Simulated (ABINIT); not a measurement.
Run report: SnTe, dielectric calculation (part 2 of 2)

SnTe (Fm-3m, 2 atoms in the cell); Kohn-Sham DFT of a periodic cell, PBE, SG15 NC PBE v1.2, no spin polarisation (ABINIT 10.8.3); cutoff 707.5 eV, 4×4×4 k-mesh, fixed occupations. The structure derives from an entry of the Crystallography Open Database.

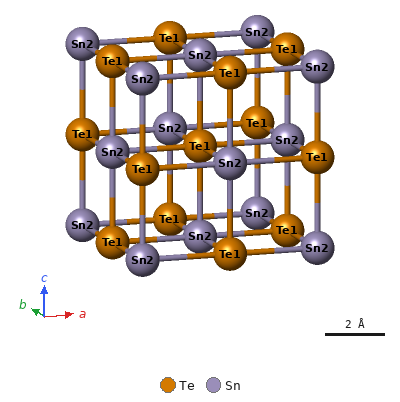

Fig. 1: The input geometry (ball-and-stick view of the cell 4 times as large as that of the calculation, set on its symmetry axes, seen slightly off an axis; atoms are numbered from 1 in the order of the input). An atom can appear more than once, as a periodic image.

### Output, continued
```
--------------------------------------------------------------------------------
 Perturbation wavevector (in red.coord.)   0.000000  0.000000  0.000000
 Perturbation : derivative vs k along direction   1
 The set of symmetries contains only one element for this perturbation.
 symkpt : not enough symmetry to change the number of k points.

--------------------------------------------------------------------------------

--------------------------------------------------------------------------------

 Initialisation of the first-order wave-functions :
  ireadwf=   0

--- !BeginCycle
iteration_state: {dtset: 2, }
solver: {iscf: -3, nstep: 80, nline: 4, wfoptalg: 0, }
tolerances: {tolwfr: 1.00E-18, }
...

     iter   2DEtotal(Ha)        deltaE(Ha) residm    vres2
-ETOT  1  -62.883513320390     -6.288E+01 7.929E-01 0.000E+00
 ETOT  2  -62.999464771842     -1.160E-01 1.304E-02 0.000E+00
 ETOT  3  -63.002508571908     -3.044E-03 3.755E-03 0.000E+00
 ETOT  4  -63.002747324952     -2.388E-04 9.207E-05 0.000E+00
 ETOT  5  -63.002768960475     -2.164E-05 3.642E-05 0.000E+00
 ETOT  6  -63.002771256486     -2.296E-06 8.885E-07 0.000E+00
 ETOT  7  -63.002771513782     -2.573E-07 5.227E-07 0.000E+00
 ETOT  8  -63.002771543905     -3.012E-08 1.150E-08 0.000E+00
 ETOT  9  -63.002771547508     -3.603E-09 7.333E-09 0.000E+00
 ETOT 10  -63.002771547949     -4.409E-10 1.535E-10 0.000E+00
 ETOT 11  -63.002771548003     -5.458E-11 1.013E-10 0.000E+00
 ETOT 12  -63.002771548010     -7.041E-12 2.094E-12 0.000E+00
 ETOT 13  -63.002771548011     -7.887E-13 1.412E-12 0.000E+00
 ETOT 14  -63.002771548011     -9.948E-14 2.890E-14 0.000E+00
 ETOT 15  -63.002771548011      2.842E-14 1.991E-14 0.000E+00
 ETOT 16  -63.002771548011     -1.847E-13 4.377E-16 0.000E+00
 ETOT 17  -63.002771548011      2.132E-13 3.908E-16 0.000E+00
 ETOT 18  -63.002771548011      0.000E+00 8.509E-18 0.000E+00
 ETOT 19  -63.002771548011     -8.527E-14 7.689E-18 0.000E+00
 ETOT 20  -63.002771548011      2.842E-14 9.999E-19 0.000E+00

 At SCF step   20   max residual=  1.00E-18 < tolwfr=  1.00E-18 =>converged.
================================================================================

 ----iterations are completed or convergence reached----

 Mean square residual over all n,k,spin=   46.753E-20; max=  99.991E-20
 dfpt_looppert : ek2=    5.0109383462E+01
          f-sum rule ratio=    1.0094875904E+00
 Expectation of eigenvalue derivatives (hartree) for nkpt= 128  k points:
  (in case of degenerate eigenvalues, averaged derivative)
 kpt#   1, nband= 15, wtk=  0.00781, kpt= -0.1250 -0.2500  0.0000 (reduced coord)
   0.00003   -0.00003    0.00007   -0.00006   -0.00005    0.00096   -0.00093    0.00056
  -0.00044   -0.00023   -0.02415   -0.06580    0.15823    0.22428    0.23109
 prteigrs : prtvol=0 or 1, do not print more k-points.

 2DEtotal=   -0.6300277155E+02 Ha. Also 2DEtotal=   -0.171439275116E+04 eV
    (  non-var. 2DEtotal :   -6.3002771543E+01 Ha)

--------------------------------------------------------------------------------
 Perturbation wavevector (in red.coord.)   0.000000  0.000000  0.000000
 Perturbation : derivative vs k along direction   2
 The set of symmetries contains only one element for this perturbation.
 symkpt : not enough symmetry to change the number of k points.

--------------------------------------------------------------------------------

--------------------------------------------------------------------------------

 Initialisation of the first-order wave-functions :
  ireadwf=   0

--- !BeginCycle
iteration_state: {dtset: 2, }
solver: {iscf: -3, nstep: 80, nline: 4, wfoptalg: 0, }
tolerances: {tolwfr: 1.00E-18, }
...

     iter   2DEtotal(Ha)        deltaE(Ha) residm    vres2
-ETOT  1  -62.883513320295     -6.288E+01 7.929E-01 0.000E+00
 ETOT  2  -62.999464771748     -1.160E-01 1.304E-02 0.000E+00
 ETOT  3  -63.002508571814     -3.044E-03 3.755E-03 0.000E+00
 ETOT  4  -63.002747324858     -2.388E-04 9.207E-05 0.000E+00
 ETOT  5  -63.002768960381     -2.164E-05 3.642E-05 0.000E+00
 ETOT  6  -63.002771256391     -2.296E-06 8.885E-07 0.000E+00
 ETOT  7  -63.002771513688     -2.573E-07 5.227E-07 0.000E+00
 ETOT  8  -63.002771543811     -3.012E-08 1.150E-08 0.000E+00
 ETOT  9  -63.002771547414     -3.603E-09 7.333E-09 0.000E+00
 ETOT 10  -63.002771547855     -4.410E-10 1.535E-10 0.000E+00
 ETOT 11  -63.002771547909     -5.456E-11 1.013E-10 0.000E+00
 ETOT 12  -63.002771547916     -6.843E-12 2.094E-12 0.000E+00
 ETOT 13  -63.002771547917     -1.030E-12 1.412E-12 0.000E+00
 ETOT 14  -63.002771547917     -2.132E-14 2.890E-14 0.000E+00
 ETOT 15  -63.002771547917     -2.132E-14 1.991E-14 0.000E+00
 ETOT 16  -63.002771547917      1.421E-14 4.377E-16 0.000E+00
 ETOT 17  -63.002771547917      7.816E-14 3.908E-16 0.000E+00
 ETOT 18  -63.002771547917     -1.137E-13 8.509E-18 0.000E+00
 ETOT 19  -63.002771547917      3.553E-14 7.689E-18 0.000E+00
 ETOT 20  -63.002771547917      7.105E-15 9.999E-19 0.000E+00

 At SCF step   20   max residual=  1.00E-18 < tolwfr=  1.00E-18 =>converged.
================================================================================

 ----iterations are completed or convergence reached----

 Mean square residual over all n,k,spin=   46.838E-20; max=  99.991E-20
 dfpt_looppert : ek2=    5.0109383462E+01
          f-sum rule ratio=    1.0094875904E+00
 Expectation of eigenvalue derivatives (hartree) for nkpt= 128  k points:
  (in case of degenerate eigenvalues, averaged derivative)
 kpt#   1, nband= 15, wtk=  0.00781, kpt= -0.1250 -0.2500  0.0000 (reduced coord)
  -0.00001   -0.00003   -0.00004   -0.00006   -0.00008    0.00076    0.00052   -0.00021
  -0.00054   -0.00084   -0.11656    0.32018    0.02426   -0.02275    0.12502
 prteigrs : prtvol=0 or 1, do not print more k-points.

 2DEtotal=   -0.6300277155E+02 Ha. Also 2DEtotal=   -0.171439275116E+04 eV
    (  non-var. 2DEtotal :   -6.3002771543E+01 Ha)

--------------------------------------------------------------------------------
 Perturbation wavevector (in red.coord.)   0.000000  0.000000  0.000000
 Perturbation : derivative vs k along direction   3
 The set of symmetries contains only one element for this perturbation.
 symkpt : not enough symmetry to change the number of k points.

--------------------------------------------------------------------------------

--------------------------------------------------------------------------------

 Initialisation of the first-order wave-functions :
  ireadwf=   0

--- !BeginCycle
iteration_state: {dtset: 2, }
solver: {iscf: -3, nstep: 80, nline: 4, wfoptalg: 0, }
tolerances: {tolwfr: 1.00E-18, }
...

     iter   2DEtotal(Ha)        deltaE(Ha) residm    vres2
-ETOT  1  -62.883513320200     -6.288E+01 7.929E-01 0.000E+00
 ETOT  2  -62.999464771653     -1.160E-01 1.304E-02 0.000E+00
 ETOT  3  -63.002508571720     -3.044E-03 3.755E-03 0.000E+00
 ETOT  4  -63.002747324763     -2.388E-04 9.207E-05 0.000E+00
 ETOT  5  -63.002768960287     -2.164E-05 3.642E-05 0.000E+00
 ETOT  6  -63.002771256297     -2.296E-06 8.885E-07 0.000E+00
 ETOT  7  -63.002771513593     -2.573E-07 5.227E-07 0.000E+00
 ETOT  8  -63.002771543716     -3.012E-08 1.150E-08 0.000E+00
 ETOT  9  -63.002771547319     -3.603E-09 7.333E-09 0.000E+00
 ETOT 10  -63.002771547760     -4.410E-10 1.535E-10 0.000E+00
 ETOT 11  -63.002771547815     -5.454E-11 1.013E-10 0.000E+00
 ETOT 12  -63.002771547822     -6.963E-12 2.094E-12 0.000E+00
 ETOT 13  -63.002771547822     -6.537E-13 1.412E-12 0.000E+00
 ETOT 14  -63.002771547823     -2.416E-13 2.890E-14 0.000E+00
 ETOT 15  -63.002771547823     -5.684E-14 1.991E-14 0.000E+00
 ETOT 16  -63.002771547822      7.816E-14 4.377E-16 0.000E+00
 ETOT 17  -63.002771547823     -2.132E-14 3.908E-16 0.000E+00
 ETOT 18  -63.002771547822      4.263E-14 8.509E-18 0.000E+00
 ETOT 19  -63.002771547823     -6.395E-14 7.689E-18 0.000E+00
 ETOT 20  -63.002771547822      7.816E-14 9.999E-19 0.000E+00

 At SCF step   20   max residual=  1.00E-18 < tolwfr=  1.00E-18 =>converged.
================================================================================

 ----iterations are completed or convergence reached----

 Mean square residual over all n,k,spin=   46.770E-20; max=  99.991E-20
 dfpt_looppert : ek2=    5.0109383462E+01
          f-sum rule ratio=    1.0094875904E+00
 Expectation of eigenvalue derivatives (hartree) for nkpt= 128  k points:
  (in case of degenerate eigenvalues, averaged derivative)
 kpt#   1, nband= 15, wtk=  0.00781, kpt= -0.1250 -0.2500  0.0000 (reduced coord)
  -0.00001    0.00003   -0.00002    0.00006    0.00006   -0.00086    0.00020   -0.00017
   0.00049    0.00053    0.07035   -0.12719   -0.09125   -0.10077   -0.17806
 prteigrs : prtvol=0 or 1, do not print more k-points.

 2DEtotal=   -0.6300277155E+02 Ha. Also 2DEtotal=   -0.171439275116E+04 eV
    (  non-var. 2DEtotal :   -6.3002771543E+01 Ha)
================================================================================

 ---- first-order wavefunction calculations are completed ----

 Total localisation tensor (bohr^2) in cartesian coordinates
  WARNING : still subject to testing - especially symmetries.
      direction              matrix element
   alpha     beta       real part   imaginary part
     1        1       3.7593338796   -0.0000000000
     1        2       1.8796669398   -0.0000000000
     1        3       1.8796669398    0.0000000000
     2        1       1.8796669398   -0.0000000000
     2        2       3.7593338796   -0.0000000000
     2        3       1.8796669398    0.0000000000
     3        1       1.8796669398    0.0000000000
     3        2       1.8796669398    0.0000000000
     3        3       3.7593338796    0.0000000000

 respfn : d/dk was computed, but no 2DTE, so no DDB output.

================================================================================
== DATASET  3 ==================================================================

--- !DatasetInfo
iteration_state: {dtset: 3, }
dimensions: {natom: 2, nkpt: 128, mband: 15, nsppol: 1, nspinor: 1, nspden: 1, mpw: 2698, }
cutoff_energies: {ecut:  26.0, pawecutdg:  -1.0, }
electrons: {nelect:   3.00000000E+01, charge:   0.00000000E+00, occopt:   1.00000000E+00, tsmear:   1.00000000E-02, }
meta: {optdriver: 1, rfelfd: 3, }
...

 mkfilename : getwfk/=0, take file _WFK from output of DATASET   1.

 mkfilename : getddk/=0, take file _1WF from output of DATASET   2.

 Exchange-correlation functional for the present dataset will be:
  GGA: Perdew-Burke-Ernzerhof functional - ixc=11
  J.P.Perdew, K.Burke, M.Ernzerhof, PRL 77, 3865 (1996)

 Real(R)+Recip(G) space primitive vectors, cartesian coordinates (Bohr,Bohr^-1):
 R(1)=  0.0000000  5.9542436  5.9542436  G(1)= -0.0839737  0.0839737  0.0839737
 R(2)=  5.9542436  0.0000000  5.9542436  G(2)=  0.0839737 -0.0839737  0.0839737
 R(3)=  5.9542436  5.9542436  0.0000000  G(3)=  0.0839737  0.0839737 -0.0839737
 Unit cell volume ucvol=  4.2219179E+02 bohr^3
 Angles (23,13,12)=  6.00000000E+01  6.00000000E+01  6.00000000E+01 degrees
 setup1 : take into account q-point for computing boxcut.

 getcut: wavevector=  0.0000  0.0000  0.0000  ngfft=  40  40  40
         ecut(hartree)=     26.000   => boxcut(ratio)=   2.06951
--------------------------------------------------------------------------------

 ==>  initialize data related to q vector <==

 The list of irreducible perturbations for this q vector is:
    1)    idir= 1    ipert=   4

================================================================================

 The perturbation idir=   2  ipert=   4 is
 symmetric of a previously calculated perturbation.
 So, its SCF calculation is not needed.

 The perturbation idir=   3  ipert=   4 is
 symmetric of a previously calculated perturbation.
 So, its SCF calculation is not needed.

--------------------------------------------------------------------------------
 Perturbation wavevector (in red.coord.)   0.000000  0.000000  0.000000
 Perturbation : homogeneous electric field along direction   1
 The set of symmetries contains only one element for this perturbation.
 symkpt : not enough symmetry to change the number of k points.

--------------------------------------------------------------------------------

--------------------------------------------------------------------------------

 Initialisation of the first-order wave-functions :
  ireadwf=   0

--- !BeginCycle
iteration_state: {dtset: 3, }
solver: {iscf: 7, nstep: 80, nline: 4, wfoptalg: 0, }
tolerances: {tolvrs: 1.00E-10, }
...

     iter   2DEtotal(Ha)        deltaE(Ha) residm    vres2
-ETOT  1  -1979.3807058431     -1.979E+03 3.374E+02 1.975E+05
 ETOT  2  -2027.9366949067     -4.856E+01 2.122E+00 1.111E+05
 ETOT  3  -2090.6968673998     -6.276E+01 3.905E-01 1.012E+03
 ETOT  4  -2091.0925430183     -3.957E-01 5.818E-02 3.430E+01
 ETOT  5  -2091.1098443932     -1.730E-02 2.282E-03 7.887E+00
 ETOT  6  -2091.1140699064     -4.226E-03 7.467E-04 3.523E-02
 ETOT  7  -2091.1141603764     -9.047E-05 4.611E-05 5.052E-04
 ETOT  8  -2091.1141703527     -9.976E-06 1.348E-05 1.222E-04
 ETOT  9  -2091.1141716820     -1.329E-06 8.120E-07 1.410E-05
 ETOT 10  -2091.1141718571     -1.751E-07 2.470E-07 5.038E-07
 ETOT 11  -2091.1141718796     -2.248E-08 1.507E-08 8.534E-08
 ETOT 12  -2091.1141718827     -3.064E-09 4.557E-09 6.748E-09
 ETOT 13  -2091.1141718831     -4.275E-10 2.806E-10 4.932E-10
 ETOT 14  -2091.1141718832     -1.019E-10 8.040E-11 2.238E-10
 ETOT 15  -2091.1141718831      8.868E-11 5.192E-12 4.037E-12

 At SCF step   15       vres2   =  4.04E-12 < tolvrs=  1.00E-10 =>converged.
-open ddk wf file :runo_DS2_1WF7
-open ddk wf file :runo_DS2_1WF8
-open ddk wf file :runo_DS2_1WF9
================================================================================

 ----iterations are completed or convergence reached----

 Mean square residual over all n,k,spin=   14.115E-15; max=  51.924E-13

 2DEtotal=   -0.2091114172E+04 Ha. Also 2DEtotal=   -0.569021154156E+05 eV
    (  non-var. 2DEtotal :   -2.0911141688E+03 Ha)
================================================================================

 ---- first-order wavefunction calculations are completed ----

 ==> Compute Derivative Database <==
 The violation of the charge neutrality conditions
 by the effective charges is as follows :
    atom        electric field
 displacement     direction
       1               1       -0.284443        0.000000
       1               2        0.000000        0.000000
       1               3        0.000000        0.000000
       2               1        0.000000        0.000000
       2               2       -0.284443        0.000000
       2               3       -0.000000        0.000000
       3               1       -0.000000        0.000000
       3               2       -0.000000        0.000000
       3               3       -0.284443        0.000000

 Effective charge tensors after
 imposition of the charge neutrality (if requested by user),
 and eventual restriction to some part :
   atom    displacement
         1         1   -7.559937E+00    3.308181E-15   -8.879228E-16
         1         2    4.196360E-15   -7.559937E+00    8.490836E-16
         1         3   -4.196360E-15   -3.308181E-15   -7.559937E+00
         2         1    7.559937E+00   -3.308181E-15    8.879228E-16
         2         2   -4.196360E-15    7.559937E+00   -8.490836E-16
         2         3    4.196360E-15    3.308181E-15    7.559937E+00
 Now, the imaginary part of the dynamical matrix is zeroed

  Dielectric tensor, in cartesian coordinates,
     j1       j2             matrix element
  dir pert dir pert     real part    imaginary part

   1    4   1    4        75.5263784141        -0.0000000000

   2    4   2    4        75.5263784141        -0.0000000000

   3    4   3    4        75.5263784141        -0.0000000000

  Effective charges, in cartesian coordinates,
  (from electric field response)
   if specified in the inputs, charge neutrality has been imposed
     j1       j2             matrix element
  dir pert dir pert     real part    imaginary part

   1    1   1    4        -7.5599365999         0.0000000000
   1    2   1    4         7.5599365999         0.0000000000

   2    1   2    4        -7.5599365999         0.0000000000
   2    2   2    4         7.5599365999         0.0000000000

   3    1   3    4        -7.5599365999         0.0000000000
   3    2   3    4         7.5599365999         0.0000000000

== END DATASET(S) ==============================================================
================================================================================

 -outvars: echo values of variables after computation  --------
            acell      8.4205719959E+00  8.4205719959E+00  8.4205719959E+00 Bohr
           etotal1    -1.4773480486E+02
           etotal2    -6.3002771548E+01
           etotal3    -2.0911141719E+03
            fcart1    -0.0000000000E+00 -0.0000000000E+00 -0.0000000000E+00
                      -0.0000000000E+00 -0.0000000000E+00 -0.0000000000E+00
            fcart3     0.0000000000E+00  0.0000000000E+00  0.0000000000E+00
                       0.0000000000E+00  0.0000000000E+00  0.0000000000E+00
            rprim      0.0000000000E+00  7.0710678120E-01  7.0710678120E-01
                       7.0710678120E-01  0.0000000000E+00  7.0710678120E-01
                       7.0710678120E-01  7.0710678120E-01  0.0000000000E+00
           strten1    -8.5235899815E-05 -8.5235899815E-05 -8.5235899815E-05
                       0.0000000000E+00  0.0000000000E+00  0.0000000000E+00
           strten3     0.0000000000E+00  0.0000000000E+00  0.0000000000E+00
                       0.0000000000E+00  0.0000000000E+00  0.0000000000E+00
           xangst      3.1508499979E+00  3.1508499979E+00  3.1508499979E+00
                       0.0000000000E+00  0.0000000000E+00  0.0000000000E+00
             xred      5.0000000000E-01  5.0000000000E-01  5.0000000000E-01
                       0.0000000000E+00  0.0000000000E+00  0.0000000000E+00
 Calculation completed.
```

The run was set up as follows.

### Input file
```
ndtset 3

pp_dirpath "./"
pseudos "Te_ONCV_PBE-1.2.upf, Sn_ONCV_PBE-1.2.upf"

acell 8.4205719959 8.4205719959 8.4205719959
rprim
     0.0000000000     0.7071067812     0.7071067812
     0.7071067812     0.0000000000     0.7071067812
     0.7071067812     0.7071067812     0.0000000000
ntypat 2
znucl 52 50
natom 2
typat 1 2
xred
            1/2            1/2            1/2
            0.0            0.0            0.0

ecut 26.0

ngkpt 4 4 4
nshiftk 4
shiftk
     0.5000000000     0.5000000000     0.5000000000
     0.5000000000     0.0000000000     0.0000000000
     0.0000000000     0.5000000000     0.0000000000
     0.0000000000     0.0000000000     0.5000000000

ixc 11

nband 15
occopt 1

nstep 80
diemac 6.0

prteig 0
prtebands 0
prtwf 0
prtden 0
prtpot 0

kptopt1 1
tolvrs1 1.0e-15
prtwf1 1

iscf2 -3
rfelfd2 2
rfdir2 1 1 1
getwfk2 1
kptopt2 2
nqpt2 1
qpt2 0.0 0.0 0.0
tolwfr2 1.0e-18
prtwf2 1

rfelfd3 3
rfdir3 1 1 1
getwfk3 1
getddk3 2
kptopt3 2
nqpt3 1
qpt3 0.0 0.0 0.0
tolvrs3 1.0e-10
```

### File mrgddb.in
```
merged_DDB
SnTe
2
runo_DS1_DDB
runo_DS3_DDB
```

### File anaddb.abi
```
ddb_filepath "merged_DDB"
output_file "anaddb.abo"
outdata_prefix "ana"
asr 1
chneut 1
dipdip 1
dieflag 2
enunit 0
```

Command:
```bash
mpirun --bind-to none -np 4 abinit run.abi > log 2>&1
mrgddb < mrgddb.in > mrgddb.log 2>&1
anaddb anaddb.abi > anaddb.log 2>&1
```

### Summary

| quantity | value |
| --- | --- |
| outcome | converged |
| space group (tolerance 0.01 Å) | Fm-3m (225) |
| electrons treated | 30 |
| free energy | −4020.0688 eV |
| Fermi energy | 5.208 eV |
| pressure | 2.51 GPa |
| largest force (length of the vector) | under 0.001 eV/Å |
| ε∞ (xx, yy, zz) | 75.53, 75.53, 75.53 |
| Born charges (mean of the diagonal) | Te1 (−7.56 e); Sn2 (7.56 e) |
| hardware | 4 threads of Intel Xeon (Granite Rapids), 128 GiB of memory available, shared host |

### Notes

Points of doubt noted for this run: k mesh coarse for field response.
